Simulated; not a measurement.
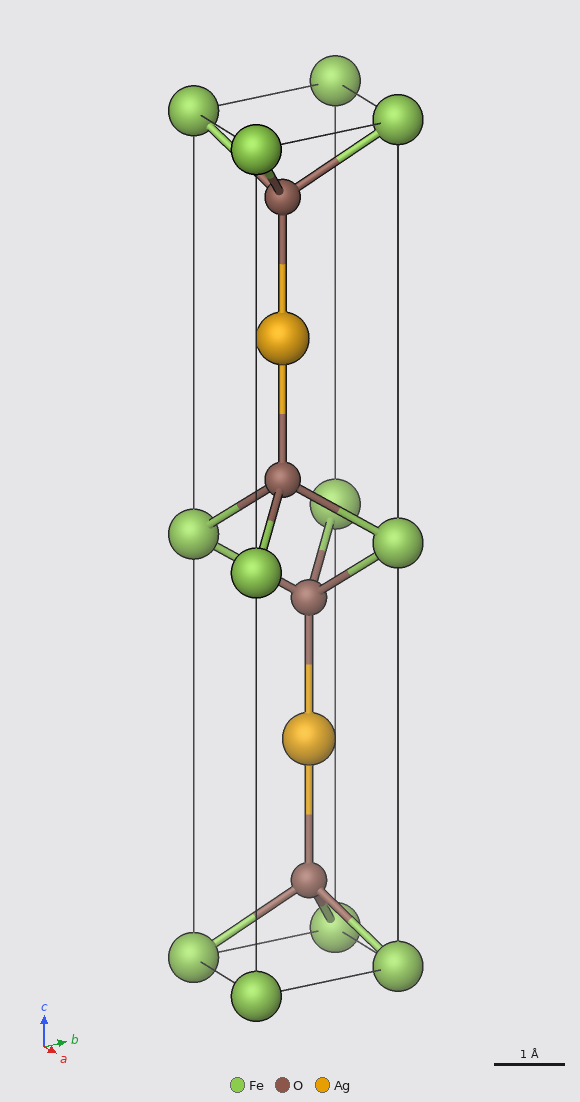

An orthographic ball-and-stick view of the structure, slightly off an axis. The edges of the simulation cell are marked.

```cif
data_structure
_symmetry_space_group_name_H-M 'P 1'
_symmetry_Int_Tables_number 1
_cell_length_a 3.0280
_cell_length_b 3.0280
_cell_length_c 12.4804
_cell_angle_alpha 89.999
_cell_angle_beta 89.999
_cell_angle_gamma 120.000
_cell_volume 99.10
loop_
_atom_site_label
_atom_site_type_symbol
_atom_site_fract_x
_atom_site_fract_y
_atom_site_fract_z
_atom_site_occupancy
Fe1 Fe 0.99999 0.00001 0.00000 1
Fe2 Fe 0.99998 0.00000 0.50000 1
O1 O 0.33331 0.66669 0.08309 1
O2 O 0.66662 0.33332 0.58309 1
O3 O 0.33330 0.66668 0.41691 1
O4 O 0.66667 0.33337 0.91691 1
Ag1 Ag 0.33331 0.66668 0.25000 1
Ag2 Ag 0.66664 0.33335 0.75000 1
```

Computational set-up: DFT, PAW plane waves, r2SCAN, an energy cutoff of 500 eV, a 9×9×2 mesh of k-points, Fermi-Dirac smearing of 0.1 eV, collinear spins.

Q: Where do the moments sit, and how are they aligned?

A: In the lowest state found: antiferromagnetic (within this cell). Site moments: 1 Fe +3.9 μB and 1 Fe −3.9 μB. The net spin moment of the whole cell is 0.0 μB.

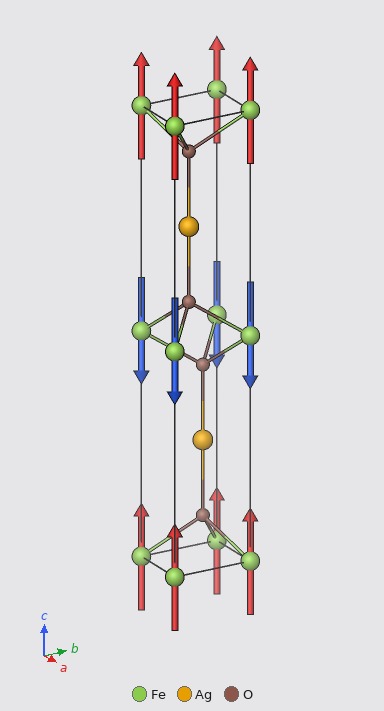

Arrows are the site magnetic moments above 0.25 μB (those induced on non-metal atoms are left out); longer means larger, and red and blue are up and down (without spin-orbit coupling the axis itself is arbitrary).

The cell started as a structure as deposited in the Crystallography Open Database, scaled to 103.2 % of the listed volume. Atoms and cell were optimised with DFT, PAW plane waves, r2SCAN.

The run behind this (8 atoms in its input) took 10 min of wall time on 2 threads of Arm Neoverse V2. The command was `dft run input.yaml --threads 2 --pin off --max-ram 4096MiB --backend cpu --events-out ev --progress --plain --runs-dir out`. The host was shared, so the time is rough. The program was a development build.
